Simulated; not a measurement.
Al17P16 (cell with a defect)

The calculation's input:

```
crystal:
  lattice:
    - [5.5073398859, 5.5073398859, -5.5073398859]
    - [-5.5073398859, -5.5073398859, -5.5073398859]
    - [-5.5073398859, 5.5073398859, 5.5073398859]
  atoms:
    - { symbol: Al, position: [0.25, 0.0, 0.75] }
    - { symbol: Al, position: [0.5, 0.75, 0.75] }
    - { symbol: Al, position: [0.7569689587, 0.5141242063, 0.7450440814], spin: 0.091 }
    - { symbol: Al, position: [0.75, 0.0, 0.25] }
    - { symbol: Al, position: [-0.0050127535, 0.9897395318, -0.0039466783], spin: 0.091 }
    - { symbol: Al, position: [0.2500511745, 0.7543068338, 0.0125079898], spin: 0.091 }
    - { symbol: Al, position: [0.5, 0.5, 0.0] }
    - { symbol: Al, position: [0.75, 0.25, 0.0] }
    - { symbol: Al, position: [0.0, 0.25, 0.75] }
    - { symbol: Al, position: [0.5, 0.0, 0.5] }
    - { symbol: Al, position: [0.75, 0.75, 0.5] }
    - { symbol: Al, position: [-0.0038284549, 0.7581615151, 0.240540589], spin: 0.091 }
    - { symbol: Al, position: [0.25, 0.5, 0.25] }
    - { symbol: Al, position: [0.5, 0.25, 0.25] }
    - { symbol: Al, position: [0.0, 0.5, 0.5] }
    - { symbol: Al, position: [0.25, 0.25, 0.5] }
    - { symbol: P, position: [0.2500496056, 1.0014824545, -0.005879379], spin: 0.091 }
    - { symbol: P, position: [0.5, 0.75, 0.0] }
    - { symbol: P, position: [0.7522500152, 0.488939796, 0.0047832714], spin: 0.091 }
    - { symbol: P, position: [0.75, 0.0, 0.5] }
    - { symbol: P, position: [-0.0131534841, 0.9874448231, 0.2465153121], spin: 0.091 }
    - { symbol: P, position: [0.2429973112, 0.7464129157, 0.2507205391], spin: 0.091 }
    - { symbol: P, position: [0.5, 0.5, 0.25] }
    - { symbol: P, position: [0.75, 0.25, 0.25] }
    - { symbol: P, position: [0.0, 0.25, 0.0] }
    - { symbol: P, position: [0.5, 1.0, 0.75] }
    - { symbol: P, position: [0.7440884328, 0.7554360949, 0.7451495092], spin: 0.091 }
    - { symbol: P, position: [0.0, 0.75, 0.5] }
    - { symbol: P, position: [0.25, 0.5, 0.5] }
    - { symbol: P, position: [0.5, 0.25, 0.5] }
    - { symbol: P, position: [0.0093108467, 0.5076302105, 0.7598548294], spin: 0.091 }
    - { symbol: P, position: [0.25, 0.25, 0.75] }
    - { symbol: Al, position: [0.0008792812, 0.7495504874, 0.0096262153], spin: 0.091 }
  host:
    lattice:
      - [0.0, 2.7536699429, 2.7536699429]
      - [2.7536699429, 0.0, 2.7536699429]
      - [2.7536699429, 2.7536699429, 0.0]
    atoms:
      - { symbol: Al, position: [0.0, 0.0, 0.0] }
      - { symbol: P, position: [0.75, 0.75, 0.75] }
basis:
  ecutwfc: 420
  xc_grid: 2
kpoints:
  mp_grid: { grid: [2, 2, 2], shift: [0.5, 0.5, 0.5] }
hamiltonian:
  xc: pbe
scf:
  occupations: { method: gaussian, width: 0.01 }
output:
  forces: true
  stress: false
  eigenvalues: true
  populations: true
  charged_corrections:
    defect_position: [0.0, 0.75, 0.0]
    epsilon: [[10.3826, 0.0, 0.0], [0.0, 10.3826, 0.0], [0.0, 0.0, 10.3826]]
  write_density: true
  write_potential: true
  elf: true
  volumetric_format: npy
magnetization:
  spin_polarized: true
relax:
  adjacent_minimum: "off"
  f_tol: 0.025
  max_steps: 45
```

Run with:

```sh
dft run input.yaml --threads 4 --pin off --max-ram 10240MiB --backend cpu --events-out ev --progress --plain --runs-dir out
```

The fields are those of the run's last geometry, not of the input's.

Spin-polarised.

These are results of DFT PBE, scalar-relativistic, plane waves, PAW, not measurements.

In a PAW calculation such maps are meaningful between the atoms, not at the nuclei.

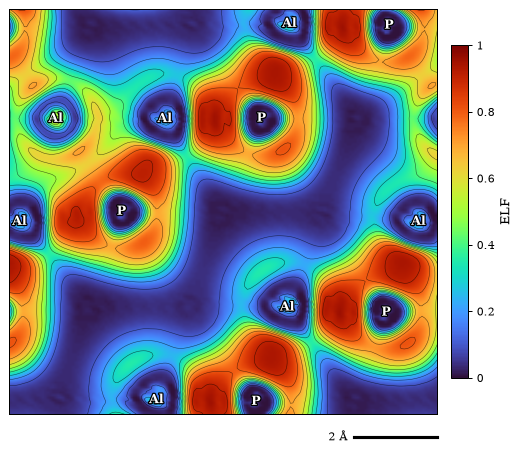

Figure 1. ELF on the (11̄0) plane of the calculation cell.

> Read the bonding off the picture.

Atoms in the plane: Al and P.
Al–P (2.31 Å): the ELF peaks at about 0.95 between the atoms.
Al–P (2.38 Å): the ELF peaks at about 0.95 between the atoms.
Al–P (2.45 Å): the ELF peaks at about 0.95 between the atoms.

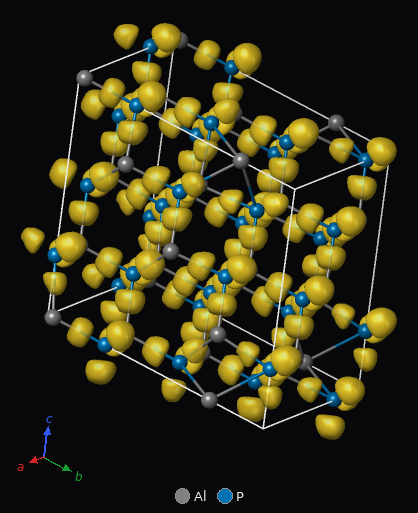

Figure 2. Isosurface of the electron localisation function at 0.85 (yellow), seen slightly off an axis. Only the valence region is drawn (cores and ρ < 0.01 e/Å³ removed). Sticks mark near contacts.

> What do the ELF domains correspond to?

The ELF exceeds this value in 64 regions between bonded Al–P atoms, counted in one cell of 33 atoms. Regions shared between cells count once. Profiles from the grid: Al–P (2.37 Å): the ELF peaks at about 0.95 between the atoms.

> Does the calculation give a band gap?

It has no gap at the Fermi level in this calculation.

Timing: the PBE relaxation behind this (33 atoms in its input) took 4 min of wall time on 4 threads of Intel Xeon Platinum 8488C (Sapphire Rapids), with a peak memory of 1.7 GiB. The machine was shared, and the program was a development build.
